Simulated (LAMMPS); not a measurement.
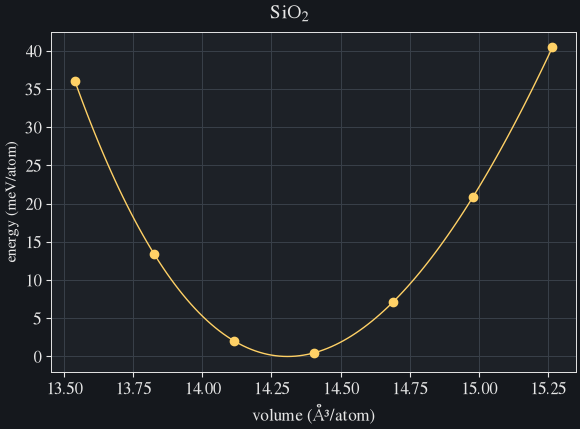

Caption: Energy against volume for SiO₂, space group P4_12_12 (No. 92).

A third-order Birch–Murnaghan fit gives V0 = 14.31 Å³/atom, B0 = 241 GPa. The energy is 36.11 meV/atom at volume 13.54 Å³/atom and 40.44 meV/atom at 15.27 Å³/atom; the lowest computed point is at volume 14.40 Å³/atom (0.39 meV/atom), in a single well.

Computed with LAMMPS 22 Jul 2025 update 4: interatomic potential or force field; energies at scaled volumes of the given cell, shape and fractions fixed unless a setting frees them, counted from the fit's minimum, third-order Birch-Murnaghan fit.

```csv
setting,value
method,Vashishta
potentials,SiO.1990.vashishta
```

Starting cell:
```cif
data_structure
_symmetry_space_group_name_H-M 'P 1'
_symmetry_Int_Tables_number 1
_cell_length_a 4.9820
_cell_length_b 4.9820
_cell_length_c 6.9630
_cell_angle_alpha 90.000
_cell_angle_beta 90.000
_cell_angle_gamma 90.000
_cell_volume 172.82
loop_
_atom_site_label
_atom_site_type_symbol
_atom_site_fract_x
_atom_site_fract_y
_atom_site_fract_z
_atom_site_occupancy
Si1 Si 0.79897 0.20103 0.75000 1
Si2 Si 0.70103 0.70103 0.50000 1
Si3 Si 0.20103 0.79897 0.25000 1
Si4 Si 0.29897 0.29897 0.00000 1
O1 O 0.10347 0.23989 0.82187 1
O2 O 0.26011 0.60347 0.07187 1
O3 O 0.89653 0.76011 0.32187 1
O4 O 0.73989 0.39653 0.57187 1
O5 O 0.60347 0.26011 0.92813 1
O6 O 0.76011 0.89653 0.67813 1
O7 O 0.39653 0.73989 0.42813 1
O8 O 0.23989 0.10347 0.17813 1
```

Keep in mind: shape and atomic fractions are frozen while scaling, which makes layered, chain and framework solids too stiff.

Input file:
```
units metal
atom_style atomic
boundary p p p
atom_modify map array
read_data data.SiO2
replicate 2 2 2
pair_style vashishta
pair_coeff * * SiO.1990.vashishta Si O
neighbor 2.0 bin
neigh_modify every 1 delay 0 check yes one 10000 page 200000
group cell id 1:12
thermo_style custom step temp pe ke etotal press pxx pyy pzz pyz pxz pxy lx ly lz xy xz yz fmax
thermo_modify norm no format float %.10g
thermo 1
dump d cell custom 1 dump.txt id type xsu ysu zsu fx fy fz
dump_modify d sort id format float %.9g
run 0
undump d
thermo 0
thermo_style custom step pe press vol pxx pyy pzz pyz pxz pxy fmax
thermo_modify norm no format float %.10g
change_box all x scale 0.979586108716 y scale 0.979586108716 z scale 0.979586108716 xy final $(xy*0.979586108716) xz final $(xz*0.979586108716) yz final $(yz*0.979586108716) remap units box
run 0
print "eos $(vol/atoms:%.8f) $(pe/atoms:%.9f) $(press:%.4f)"
change_box all x scale 1.007042485551 y scale 1.007042485551 z scale 1.007042485551 xy final $(xy*1.007042485551) xz final $(xz*1.007042485551) yz final $(yz*1.007042485551) remap units box
run 0
print "eos $(vol/atoms:%.8f) $(pe/atoms:%.9f) $(press:%.4f)"
change_box all x scale 1.006896769663 y scale 1.006896769663 z scale 1.006896769663 xy final $(xy*1.006896769663) xz final $(xz*1.006896769663) yz final $(yz*1.006896769663) remap units box
run 0
print "eos $(vol/atoms:%.8f) $(pe/atoms:%.9f) $(press:%.4f)"
change_box all x scale 1.006756961724 y scale 1.006756961724 z scale 1.006756961724 xy final $(xy*1.006756961724) xz final $(xz*1.006756961724) yz final $(yz*1.006756961724) remap units box
run 0
print "eos $(vol/atoms:%.8f) $(pe/atoms:%.9f) $(press:%.4f)"
change_box all x scale 1.006622709560 y scale 1.006622709560 z scale 1.006622709560 xy final $(xy*1.006622709560) xz final $(xz*1.006622709560) yz final $(yz*1.006622709560) remap units box
run 0
print "eos $(vol/atoms:%.8f) $(pe/atoms:%.9f) $(press:%.4f)"
change_box all x scale 1.006493688448 y scale 1.006493688448 z scale 1.006493688448 xy final $(xy*1.006493688448) xz final $(xz*1.006493688448) yz final $(yz*1.006493688448) remap units box
run 0
print "eos $(vol/atoms:%.8f) $(pe/atoms:%.9f) $(press:%.4f)"
change_box all x scale 1.006369598483 y scale 1.006369598483 z scale 1.006369598483 xy final $(xy*1.006369598483) xz final $(xz*1.006369598483) yz final $(yz*1.006369598483) remap units box
run 0
print "eos $(vol/atoms:%.8f) $(pe/atoms:%.9f) $(press:%.4f)"
```

Command:
```bash
lmp -in in.lammps -log none -nocite
```

Cost: the LAMMPS run behind this took 0.11 s of wall time on one thread of Arm Neoverse V2. The host was shared with other jobs, which can slow a run.
